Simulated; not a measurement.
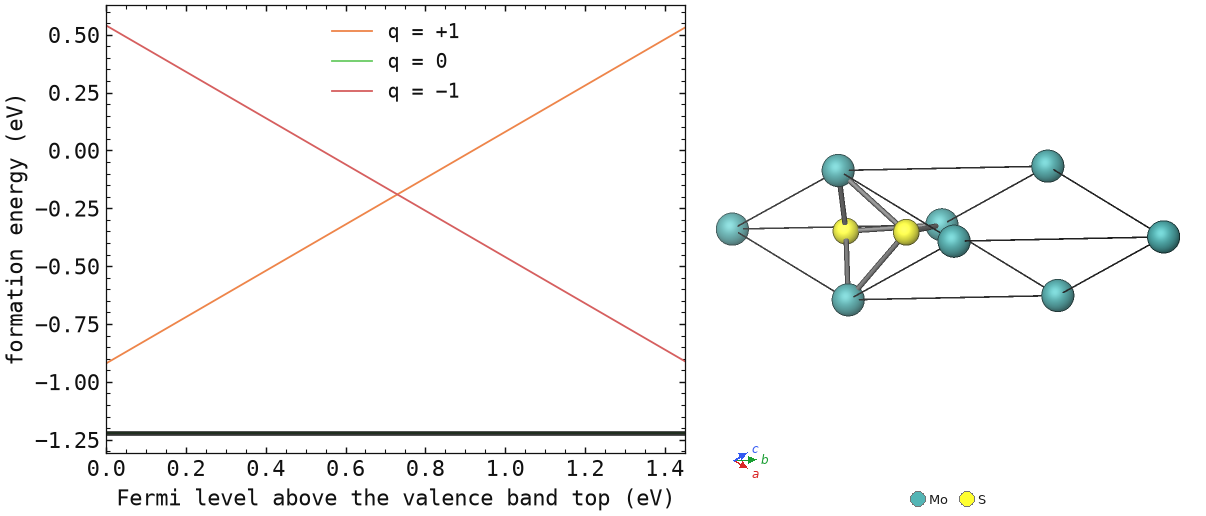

**Figure.** Formation energy of each charge state against the Fermi level for substitution (removed S, added O) in MoS₂. The thick line follows the lowest charge state; the axis spans the host's computed gap. The cell is drawn beside the plot.

Of the charges run, 0 is the lowest at every Fermi level in the gap, so no transition level between them lies inside it. Of the charges run, the lowest is 0 at the valence band top, 0 at mid-gap and 0 at the conduction band bottom, 1.45 eV higher. With the Fermi level at mid-gap the formation energy is −1.2 eV against the elements' standard states.

Calculation: charge states of a point defect in a periodic supercell, each relaxed, energies over the elements' standard states with the Fermi level at the host's valence band top, point-charge and potential alignment terms added, no band filling term, levels over that top; plane waves with PAW datasets; energies extrapolated to zero smearing. Level: PBE, allowed.

- host atoms in supercell: 39
- wave cutoff: 420 eV
- k mesh: 2×2×2
- occupations: Gaussian
- smearing width: 0.01 eV
- k shift: (0.5, 0.5, 0.5) (mesh steps)
- start displacement: 0.05 Å
- defect kind: substitution
- removed element: S
- added element: O
- defect place: (0.4031, 0.4031, 0.4031) (fraction of the host cell vector)
- host gap: 1.452 eV
- static dielectric xx yy zz: (12.87, 12.87, 3.27)

Structure:
```xyz
3
Lattice="1.5926 0.9195 7.4383 -1.5926 0.9195 7.4383 0.0000 -1.8390 7.4383" Properties=species:S:1:pos:R:3 pbc="T T T"
Mo    0.0000    0.0000   22.3104
S     0.0000    0.0000    8.9951
S     0.0000    0.0000    5.8711
```

Caveats: charged cell in a neutralising background; coarse k mesh; fractional moment from partly filled bands; narrow smearing for a metal; potential alignment in doubt; random start near the defect, other minima possible; small supercell.

Wall time of the runs with 39 atoms in the input: PBE single point, 65 s on 4 threads of AMD EPYC (Zen 3); PBE relaxation (3 runs), 4.3 to 10 min each on 4 threads of Arm Neoverse V1. Launch command: `dft run input.yaml --threads 4 --pin off --max-ram 10240MiB --backend cpu --events-out ev --progress --plain --runs-dir out`. The times give a sense of scale, and aren't a controlled comparison. The machines were shared with other jobs. The program was a development build.
